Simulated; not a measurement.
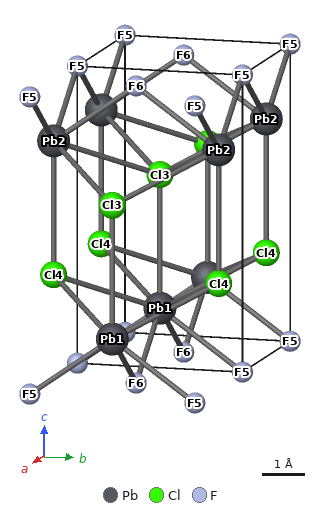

Starting structure of a crystal of PbClF (set up in P4/nmm). A ball-and-stick model of the cell of the calculation, repeated 2 × 1 × 1 with one cell outlined, seen slightly off an axis.

Theory: DFT PBE+D3(BJ), scalar-relativistic, plane waves, PAW; settings changed.

Input
```yaml
crystal:
  lattice:
    - [4.106, 0.0, 0.0]
    - [0.0, 4.106, 0.0]
    - [0.0, 0.0, 7.23]
  atoms:
    - { symbol: Pb, position: [0.0, 0.5, 0.2] }
    - { symbol: Pb, position: [0.5, 0.0, 0.8] }
    - { symbol: Cl, position: [0.0, 0.5, 0.65] }
    - { symbol: Cl, position: [0.5, 0.0, 0.35] }
    - { symbol: F, position: [0.0, 0.0, 0.0] }
    - { symbol: F, position: [0.5, 0.5, 0.0] }
basis:
  ecutwfc: 420
kpoints:
  mp_grid: { grid: [6, 6, 4] }
hamiltonian:
  xc: pbe
  dispersion: d3bj
scf:
  occupations: { method: gaussian, width: 0.001 }
output:
  forces: true
  eigenvalues: true
  stress: true
relax:
  adjacent_minimum: "off"
  f_tol: 0.02
  max_steps: 70
  cell: { stress_tol: 0.1 }
```

Launched with:
```bash
dft run input.yaml --threads 2 --pin off --max-ram 5120MiB --backend cpu --events-out ev --progress --plain --runs-dir out
```

What does the optimiser find from here?

The largest moves relative to the cell, 0.057 Å, are those of Pb1 and Pb2. Pb2 goes along −c. Largest moves by element: Pb 0.057 Å, Cl 0.029 Å. F stays in place. Cell: a = b 4.106 → 4.111 Å (+0.1 %), c 7.230 → 7.258 Å (+0.4 %). Volume +0.6 %. Among the contacts that change: Pb1–Cl3 3.253 → 3.180 Å, Pb1–F5 2.511 → 2.549 Å, Pb1–Cl4 3.099 → 3.094 Å. Bond angles that change, for instance: F5–Pb1–F5 109.7° → 107.5°, Pb1–F5–Pb1 109.7° → 107.5°. The space group stays P4/nmm (No. 129). After 3 accepted moves (4 points after the start) the energy has fallen by 5.8 meV per atom. Largest force component: 0.54 eV/Å at the start, 0.0052 eV/Å at the end. The pressure goes from 1.16 to 0.00 GPa. The SCF was repeated once at an unchanged geometry on a basis and grid sized afresh for the cell, which shifted the energy by 0.2 meV per atom at most.

Step by step:

```tsv
step	E − E(0), meV/atom	largest force component, eV/Å	pressure, GPa	volume, Å³/atom	note
0	0.00	0.5400	1.16	20.315	
1	0.11	0.5377	-0.88	20.572	
2	-5.55	0.0146	-0.15	20.492	
3	-5.65	0.0052	-0.02	20.442	
4	-5.82	0.0052	0.00	20.442	same geometry, new basis
```

After the run, drawn alike:

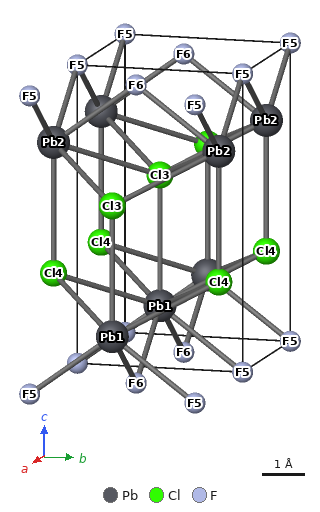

Timing: the run behind this (6 atoms in its input) needed 17 s of wall time on 2 threads of Arm Neoverse V2, with a peak memory of 0.45 GiB. The host was shared with other jobs. The program was a development build.
